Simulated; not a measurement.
# Ni: one change and its effect

System: Ni (Fm-3m, 2 atoms in the cell).
Method of run 1: DFT, PBE, PAW, plane waves, scalar-relativistic, spin-polarised.

The structure derives from an entry of the Crystallography Open Database. Text and figures count atoms from 1; the logs count them from 0 in places.

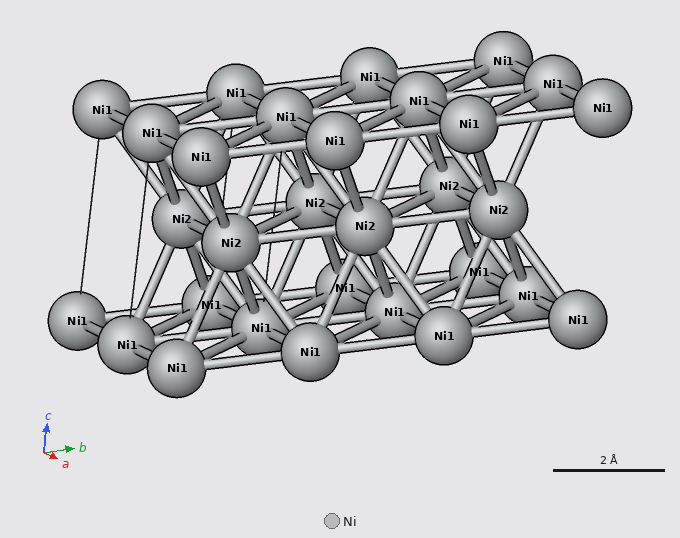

The structure as given in the input (ball-and-stick view of the reduced cell, repeated 2 × 3 × 1, seen slightly off an axis; atoms are numbered from 1 in the order of the input). An atom can appear more than once, as a periodic image.

**The input, run 1**
```yaml
crystal:
  lattice:
    - [0.0, 1.7585, 1.7585]
    - [3.517, 0.0, 3.517]
    - [1.7585, 1.7585, 0.0]
  atoms:
    - { symbol: Ni, position: [0.0, 0.0, 0.0], spin: 2.0 }
    - { symbol: Ni, position: [0.0, 0.5, 0.0], spin: 2.0 }
magnetization:
  spin_polarized: true
hamiltonian:
  xc: pbe
  pseudopotentials: { kind: paw }
basis:
  ecutwfc: 420
kpoints:
  mp_grid: { grid: [14, 7, 14] }
scf:
  occupations: { method: fermi_dirac, width: 0.1 }
  lower_state_search: "off"
output:
  forces: true
  stress: true
  write_density: true
  write_potential: true
  elf: true
  volumetric_format: npy
```

Command:
```bash
dft run input.yaml --threads 2 --pin off --max-ram 5120MiB --backend cpu --events-out ev --progress --plain --runs-dir out
```

Hardware: 2 threads of Arm Neoverse V2, 24 GiB of memory available, shared host.

**Output, shortened to warnings, some set-up lines, iterations and results (run 1)**
```
Basis set: ecut = 420 eV, 391 PW (Γ), exchange–correlation on 36×72×36 points (8 copies of the dense FFT grid, shifted against one another)
Symmetry: 24 space group operations
k-points: 144 of 1372
Initial density: superposition of atomic densities (chi_scale 0.1, normalization cell)
[...]
SCF iter   1: F=—  HF=-11678.935617 eV  |F-HF|=—  |Δ(HF+E_count)|=         —  Δρ=1.27e-1 (↑1.17e-1 ↓1.27e-1)  dr2=1.67e-2  dr2_m=2.95e0  M=1.872 μB ∫|m|=2.078 μB  β_m=0.30  …
SCF iter   2: F=—  HF=-11679.161754 eV  |F-HF|=—  |Δ(HF+E_count)|=   2.26e-1  Δρ=1.05e-1 (↑9.06e-2 ↓1.05e-1)  dr2=2.55e-2  dr2_m=1.89e0  M=1.711 μB ∫|m|=1.940 μB  β_m=0.54  …
SCF iter   3: F=—  HF=-11679.563765 eV  |F-HF|=—  |Δ(HF+E_count)|=   4.02e-1  Δρ=3.42e-2 (↑3.42e-2 ↓2.04e-2)  dr2=3.49e-1  dr2_m=9.55e-3  M=1.373 μB ∫|m|=1.599 μB  β_m=0.44  …
SCF iter   4: F=—  HF=-11679.489263 eV  |F-HF|=—  |Δ(HF+E_count)|=   7.45e-2  Δρ=4.23e-3 (↑3.59e-3 ↓4.23e-3)  dr2=9.14e-4  dr2_m=2.71e-3  M=1.209 μB ∫|m|=1.446 μB  β_m=0.59  …
SCF iter   5: F=—  HF=-11679.492465 eV  |F-HF|=—  |Δ(HF+E_count)|=   3.20e-3  Δρ=2.40e-3 (↑2.40e-3 ↓1.84e-3)  dr2=7.61e-5  dr2_m=8.47e-4  M=1.222 μB ∫|m|=1.433 μB  β_m=0.79  …
SCF iter   6: F=—  HF=-11679.494165 eV  |F-HF|=—  |Δ(HF+E_count)|=   1.70e-3  Δρ=1.54e-3 (↑1.54e-3 ↓8.41e-4)  dr2=6.12e-4  dr2_m=4.25e-5  M=1.225 μB ∫|m|=1.412 μB  β_m=0.85  …
SCF iter   7: F=—  HF=-11679.494112 eV  |F-HF|=—  |Δ(HF+E_count)|=   5.27e-5  Δρ=1.13e-4 (↑3.92e-5 ↓1.13e-4)  dr2=1.33e-6  dr2_m=8.41e-7  M=1.219 μB ∫|m|=1.400 μB  β_m=0.93  …
SCF iter   8: F=—  HF=-11679.494114 eV  |F-HF|=—  |Δ(HF+E_count)|=   1.62e-6  Δρ=3.91e-5 (↑3.91e-5 ↓3.38e-5)  dr2=1.05e-8  dr2_m=2.59e-7  M=1.220 μB ∫|m|=1.399 μB  β_m=0.96  …
SCF iter   9: F=-11679.494114 eV  HF=-11679.494114 eV  |F-HF|=7.28e-9  |Δ(HF+E_count)|=   8.22e-8  Δρ=1.05e-5 (↑1.05e-5 ↓3.77e-6)  dr2=1.21e-8  dr2_m=7.31e-9  M=1.219 μB …
SCF iter  10: F=-11679.494114 eV  HF=-11679.494114 eV  |F-HF|=2.44e-10  |Δ(HF+E_count)|=  9.42e-10  Δρ=2.49e-6 (↑1.52e-6 ↓2.49e-6)  dr2=3.16e-10  dr2_m=4.58e-10  M=1.219 μB …
SCF 1 converged in 10 iterations: F = -11679.494114 eV  dr2 = 3.16e-10
SCF converged after 10 iterations
Magnetization: 1.2192 μB (18.6096 up, 17.3904 down)
Absolute magnetization: 1.4002 μB (∫|ρ↑−ρ↓|, with the PAW one-centre terms)
Spin contamination: 0.0132 ħ² per cell (⟨S²⟩ above its minimum at these occupations)
Per-site moments (μB) at R_I (Å): [(0.6478890884719806, 1.0258440016411488), (0.6478890884719806, 1.0258440016411488)]
Free energy (F): -11679.494114 eV
Harris-Foulkes:  -11679.494114 eV  (|F-HF|=2.44e-10)
Internal energy: -11679.382294 eV  (E = F + TS)
E sigma→0 (E₀):  -11679.438204 eV
Entropy (-TS):   -0.111819 eV (-55.910 meV/atom)
Fermi energy:    18.181037 eV
--- Per-component energies (eV) ---
  E_band       = -568.090748
  E_kinetic    = 564.247174
  E_local      = -6873.002651  (includes V_loc(G=0)·N_el)
  E_nonlocal   = 1271.176874
  E_hartree    = 2869.146885
  E_xc         = -169.603625
  E_vxc        = -218.704653  (∫ρ·V_xc dr)
  E_paw        = -3259.287876  (= ΣΔE_a)
  E_vpaw       = -1050.102476  (= ΣTr[D̂ρ^β])
  E_aug_tail   = 0.001162  (compensation charges beyond the density's cutoff)
  E_ewald      = -6082.060237
  E_smearing   = -0.111819  (= −TS)
  E_closure    = 0.000000  (closes the sum)
  Σ components = -11679.494114   (vs F -11679.494114, Δ=0.00e0)
--- Forces (eV/Å), atoms counted from 1 ---
  atom   1  Ni     0.00000000    -0.00000000     0.00000000
  atom   2  Ni     0.00000000     0.00000000     0.00000000
  max |Σ_I F_I| component: 5.05e-29 eV/Å
--- Stress (GPa, compression-positive) ---
        0.591304      -0.000027       0.000027
       -0.000027       0.591304      -0.000027
        0.000027      -0.000027       0.591304
  P = ⅓ Tr σ = 0.5913 GPa (5.913 kbar)
```

For run 2 the input was changed thus:
```diff
+  algorithm: density_mixing
+  mixing: { algorithm: broyden, beta: 0.3 }
```

What does this change do to the results?

Both reach the same energy, so the change doesn't alter the result. The SCF takes 15 iterations against 10. On the same kind of shared host run 2 took about 1.4 times as long.

**Output, shortened to warnings, some set-up lines, iterations and results (run 2)**
```
Basis set: ecut = 420 eV, 391 PW (Γ), exchange–correlation on 36×72×36 points (8 copies of the dense FFT grid, shifted against one another)
Symmetry: 24 space group operations
k-points: 144 of 1372
Initial density: superposition of atomic densities (chi_scale 0.1, normalization cell)
[...]
SCF iter   1: F=—  HF=-11678.935617 eV  |F-HF|=—  |Δ(HF+E_count)|=         —  Δρ=1.27e-1 (↑1.17e-1 ↓1.27e-1)  dr2=1.67e-2  dr2_m=2.95e0  M=1.872 μB ∫|m|=2.078 μB  β_m=0.56  …
SCF iter   2: F=—  HF=-11679.142968 eV  |F-HF|=—  |Δ(HF+E_count)|=   2.07e-1  Δρ=7.36e-2 (↑5.89e-2 ↓7.36e-2)  dr2=2.86e-2  dr2_m=8.65e-1  M=1.670 μB ∫|m|=1.949 μB  β_m=1.20  …
SCF iter   3: F=—  HF=-11679.240817 eV  |F-HF|=—  |Δ(HF+E_count)|=   9.78e-2  Δρ=4.34e-3 (↑3.61e-3 ↓4.34e-3)  dr2=1.70e-3  dr2_m=7.86e-4  M=1.496 μB ∫|m|=1.813 μB  β_m=1.20  …
SCF iter   4: F=—  HF=-11679.352080 eV  |F-HF|=—  |Δ(HF+E_count)|=   1.11e-1  Δρ=7.99e-3 (↑2.78e-3 ↓7.99e-3)  dr2=5.56e-3  dr2_m=3.83e-3  M=1.466 μB ∫|m|=1.754 μB  β_m=1.20  …
SCF iter   5: F=—  HF=-11679.468255 eV  |F-HF|=—  |Δ(HF+E_count)|=   1.16e-1  Δρ=7.89e-3 (↑5.66e-3 ↓7.89e-3)  dr2=7.47e-4  dr2_m=9.04e-3  M=1.380 μB ∫|m|=1.612 μB  β_m=1.20  …
[... 6 lines ...]
SCF iter  12: F=—  HF=-11679.494109 eV  |F-HF|=—  |Δ(HF+E_count)|=   3.70e-5  Δρ=5.21e-5 (↑5.21e-5 ↓2.02e-5)  dr2=1.32e-7  dr2_m=2.57e-7  M=1.217 μB ∫|m|=1.396 μB  β_m=1.20  …
SCF iter  13: F=—  HF=-11679.494113 eV  |F-HF|=—  |Δ(HF+E_count)|=   3.91e-6  Δρ=1.26e-5 (↑2.77e-6 ↓1.26e-5)  dr2=1.33e-8  dr2_m=1.10e-8  M=1.220 μB ∫|m|=1.400 μB  β_m=1.20  …
SCF iter  14: F=—  HF=-11679.494114 eV  |F-HF|=—  |Δ(HF+E_count)|=   3.10e-7  Δρ=5.05e-6 (↑5.05e-6 ↓3.90e-6)  dr2=1.58e-10  dr2_m=3.94e-9  M=1.219 μB ∫|m|=1.398 μB  β_m=1.20  …
SCF iter  15: F=-11679.494114 eV  HF=-11679.494114 eV  |F-HF|=3.23e-8  |Δ(HF+E_count)|=   1.45e-7  Δρ=3.51e-6 (↑3.51e-6 ↓2.93e-6)  dr2=3.85e-11  dr2_m=2.06e-9  M=1.219 μB …
SCF 1 converged in 15 iterations: F = -11679.494114 eV  dr2 = 3.85e-11
this state was not tested for a lower state beside it, because the mixer in use, unlike msr1, does not test its closes by its own steps (another_mixer; see scf.mixing.algorithm and scf.lower_state_search)
SCF converged after 15 iterations
Magnetization: 1.2190 μB (18.6095 up, 17.3905 down)
Absolute magnetization: 1.4000 μB (∫|ρ↑−ρ↓|, with the PAW one-centre terms)
Spin contamination: 0.0132 ħ² per cell (⟨S²⟩ above its minimum at these occupations)
Per-site moments (μB) at R_I (Å): [(0.6477906475919517, 1.0258440016411488), (0.6477906475919517, 1.0258440016411488)]
Free energy (F): -11679.494114 eV
Harris-Foulkes:  -11679.494114 eV  (|F-HF|=3.23e-8)
Internal energy: -11679.382291 eV  (E = F + TS)
E sigma→0 (E₀):  -11679.438202 eV
Entropy (-TS):   -0.111823 eV (-55.912 meV/atom)
Fermi energy:    18.180969 eV
--- Per-component energies (eV) ---
  E_band       = -568.090095
  E_kinetic    = 564.247407
  E_local      = -6873.003655  (includes V_loc(G=0)·N_el)
  E_nonlocal   = 1271.177086
  E_hartree    = 2869.147674
  E_xc         = -169.603611
  E_vxc        = -218.704635  (∫ρ·V_xc dr)
  E_paw        = -3259.288116  (= ΣΔE_a)
  E_vpaw       = -1050.102132  (= ΣTr[D̂ρ^β])
  E_aug_tail   = 0.001162  (compensation charges beyond the density's cutoff)
  E_ewald      = -6082.060237
  E_smearing   = -0.111823  (= −TS)
  E_closure    = 0.000000  (closes the sum)
  Σ components = -11679.494114   (vs F -11679.494114, Δ=0.00e0)
--- Forces (eV/Å), atoms counted from 1 ---
  atom   1  Ni     0.00000000    -0.00000000     0.00000000
  atom   2  Ni     0.00000000     0.00000000     0.00000000
  max |Σ_I F_I| component: 5.05e-29 eV/Å
--- Stress (GPa, compression-positive) ---
        0.590830      -0.000000       0.000000
       -0.000000       0.590830      -0.000000
        0.000000      -0.000000       0.590830
  P = ⅓ Tr σ = 0.5908 GPa (5.908 kbar)
```

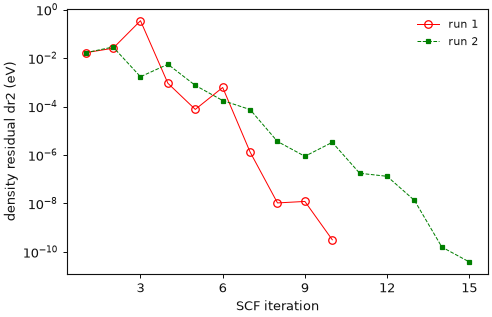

Convergence of the two runs: density residual dr2 against the SCF iteration. Run 1 takes 10 iterations in all, and run 2 takes 15.

**The two runs side by side**

```csv
quantity,run 1,run 2
outcome,converged,converged
free energy per atom (eV),−5839.7471,−5839.7471
"energy per atom, smearing taken to zero (eV)",−5839.7191,−5839.7191
net moment of the cell (μB),1.22,1.22
absolute moment of the cell (μB),1.40,1.40
pressure (GPa),0.59,0.59
largest force (eV/Å),0.000,0.000
SCF iterations,10,15
irreducible k-points,144,144
plane waves at Γ,391,391
wall time (shared host),6.5 s,9.2 s
```

For run 2: Warnings: no lower state was ruled out.
